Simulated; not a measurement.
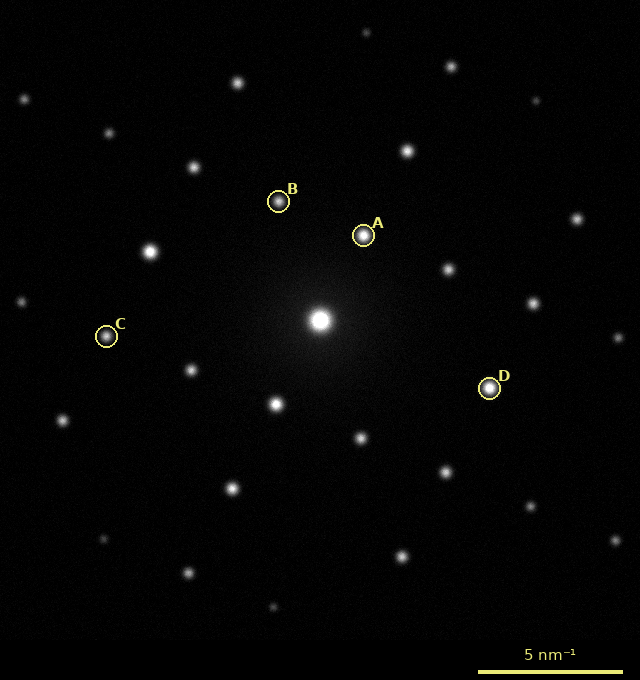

Kinematic zone-axis pattern, calculated for 200 keV electrons with B = 0.3 Å². The zone axis points towards the electron source and the pattern is seen from the source side.

CuF₂, space group P2_1/c (No. 14), a = 3.175 Å, b = 4.180 Å, c = 5.070 Å, β = 120.27°. Structure: the geometry relaxed (final pressure about 20 GPa) with the program, DFT, PAW plane waves, r2scan.

```
Cu F
1.0
     3.17506    0.00000    0.00000
     0.00000    4.18027    0.00000
    -2.55607    0.00000    4.37875
Cu F
2 4
Direct
  0.00000 0.00000 0.00000
  0.00000 0.50000 0.50000
  0.75058 0.35123 0.74646
  0.24942 0.85123 0.75354
  0.24942 0.64877 0.25354
  0.75058 0.14877 0.24646
```

Spot A is indexed 0 -1 1 and spot B 1 -1 0.

**Index the other marked spots.**

C = −3A + 2B = 2 1 -3 (d = 1.343 Å). D = 2A − 2B = -2 0 2 (d = 1.572 Å).

**Find the zone axis.**

The cross product of A and B is parallel to [111]; every spot obeys hu + kv + lw = 0.

**What are the spacings of A and B and the angle between them?**

d(A) = 3.024 Å, d(B) = 2.293 Å, and the angle is 46.5°.

The run behind this (12 atoms in its input) needed 14 min of wall time on 2 threads of Intel Xeon 6975P-C (Granite Rapids), with a peak memory of 1.2 GiB. Command: `dft run input.yaml --threads 2 --pin off --max-ram 4096MiB --backend cpu --events-out ev --progress --plain --runs-dir out`. The host was shared, so the time is rough. The program was a development build.
